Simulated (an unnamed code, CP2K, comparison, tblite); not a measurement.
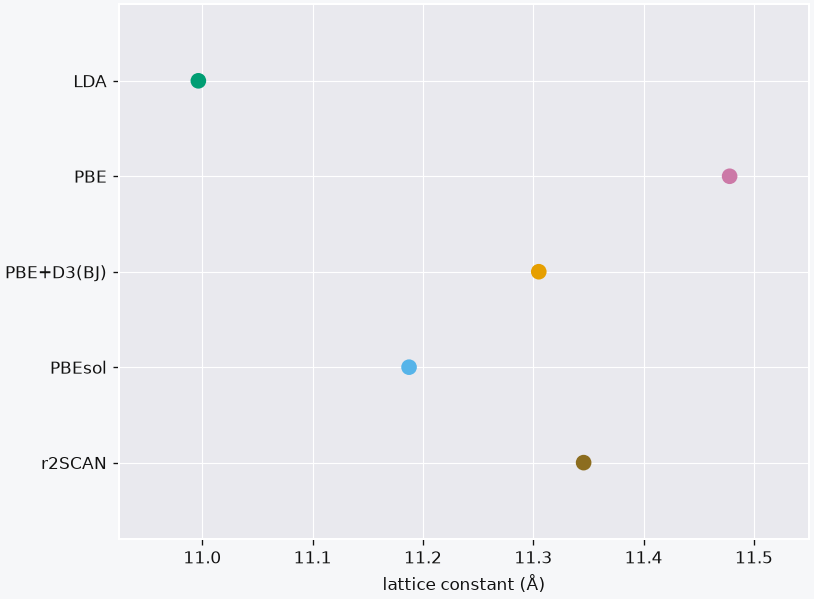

The plot gives the lattice constant a (Fm-3m, standard setting) of Cs₂AgBiBr₆ (cubic double perovskite), space group Fm-3m (No. 225) by several levels of theory; the measured value is left out.

Method: density functional and related methods for the ideal system with static nuclei, beside a published experiment (unnamed code).

The measurement: quoted experimental value.

Settings: LDA: 420 eV, k mesh 4×4×4, own relaxed cell; PBE: 420 eV, k mesh 4×4×4, own relaxed cell; PBE+D3(BJ): 420 eV, k mesh 4×4×4, own relaxed cell; PBEsol: 420 eV, k mesh 4×4×4, own relaxed cell; r2SCAN: 500 eV, k mesh 4×4×4, own relaxed cell.

What does the experiment give, and which level comes nearest?

Answer. The measured value is 11.2695 Å. Nearest: PBE+D3(BJ). From nearest to farthest: PBE+D3(BJ) 11.30 (+0.3 %); r2SCAN 11.35 (+0.7 %); PBEsol 11.19 (−0.7 %); PBE 11.48 (+1.8 %); LDA 11.00 (−2.4 %) (values in Å). The measurement lies within the span of the levels: LDA falls short and PBE overshoots, the usual pattern of over- and underbinding.

Caveats: measured value quoted from an earlier experiment; about the measurement: literature experimental value used as input to the calculations; measurement temperature not stated; about the measurement and the calculation: same conventional Fm-3m cell edge; measured at an unstated temperature, computed for static nuclei; runs made as convergence tests (coarser mesh, lower cutoff, thinner slab) are left out here.

Notes kept with the whole set of runs made for this paper; some concern runs or levels that aren't shown here:
- Levels with a program named in square brackets are cheap methods (force fields, semi-empirical and tight-binding models, small bases), run as shipped; force fields were fitted by their makers to measured properties of such substances, so their agreement is no prediction.
- Cells, moduli and phonons were computed without spin-orbit coupling.
- The levels marked 'coarse k mesh' or 'cutoff lowered' are unconverged on purpose, to show what the saving costs.
- A check of the database entry that serves as start cell says: differs from other determinations; not checked by hand. It is no reference to that extent; relaxed levels don't depend on it.
- Finished on this crystal but giving none of the quantities compared: PBEsol+SOC, dielectric-dependent PBE0.

Run times: PBE single point in the unnamed code (6 runs), 1.4 to 3 s each on 2 threads; PBEsol cell relaxation in the unnamed code, 6.9 s on 4 threads; PBE cell relaxation in the unnamed code, 10 s on 4 threads; LDA cell relaxation in the unnamed code, 13 s on 4 threads; r2SCAN cell relaxation in the unnamed code, 23 s on 4 threads. The hosts were shared, so the times are rough. The unnamed code was a development build.
